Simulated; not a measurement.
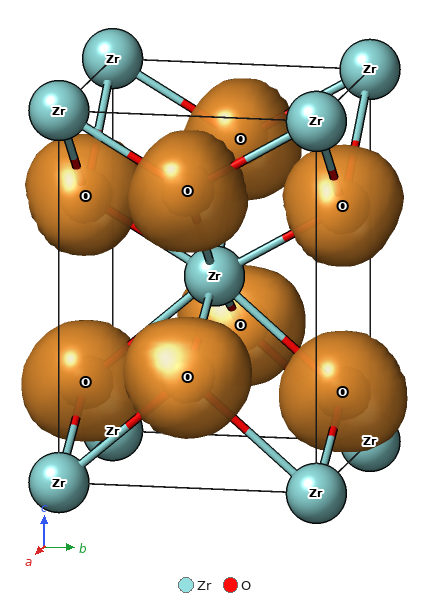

Figure. ZrO2. Isosurface of the electron localisation function at 0.7 (orange), seen slightly off an axis. Only the valence region is drawn (cores and ρ < 0.01 e/Å³ removed). Sticks mark near contacts.

Space group P4₂/nmc; a cell that goes back to a database of computed crystals (as listed there, or changed since), not necessarily the ambient phase.

Computed with DFT PBEsol, scalar-relativistic, plane waves, PAW.

In a PAW calculation such maps are meaningful between the atoms, not at the nuclei.

```cif
data_structure
_symmetry_space_group_name_H-M 'P 1'
_symmetry_Int_Tables_number 1
_cell_length_a 3.5845
_cell_length_b 3.5845
_cell_length_c 5.1773
_cell_angle_alpha 90.000
_cell_angle_beta 90.000
_cell_angle_gamma 90.000
_cell_volume 66.52
loop_
_atom_site_label
_atom_site_type_symbol
_atom_site_fract_x
_atom_site_fract_y
_atom_site_fract_z
_atom_site_occupancy
Zr1 Zr 0.00000 0.00000 0.00000 1
Zr2 Zr 0.50000 0.50000 0.50000 1
O1 O 0.00000 0.50000 0.29854 1
O2 O 0.00000 0.50000 0.79854 1
O3 O 0.50000 0.00000 0.70146 1
O4 O 0.50000 0.00000 0.20146 1
```

Question: Describe the localisation domains.

Answer: The surface consists of four regions wrapped around O (the valence shell of each), counted in one cell of 6 atoms. Regions shared between cells count once. Profiles from the grid: Zr–O (2.07 Å): the ELF peaks at about 0.85 in the valence shell of O, 0.6 Å from its nucleus, and drops to about 0.25 between the two atoms; no localised pair shows between them. Zr–O (2.37 Å): the ELF peaks at about 0.85 in the valence shell of O, 0.6 Å from its nucleus, and drops to about 0.10 between the two atoms: no localised pair shows between them.

Question: Metal or insulator at this level of theory?

Answer: It is gapped, with a Kohn–Sham gap of 4.0 eV on the k-point mesh (the band edges may lie off the mesh, which would make the gap smaller).

Cost: the PBEsol cell relaxation behind this (6 atoms in its input) took 30 s of wall time on one thread of AMD EPYC 7B13 (Zen 3), with a peak memory of 0.44 GiB. Command: `dft run input.yaml --threads 1 --pin off --max-ram 2560MiB --backend cpu --events-out ev --progress --plain --runs-dir out`. The host was shared, and the program was a development build.
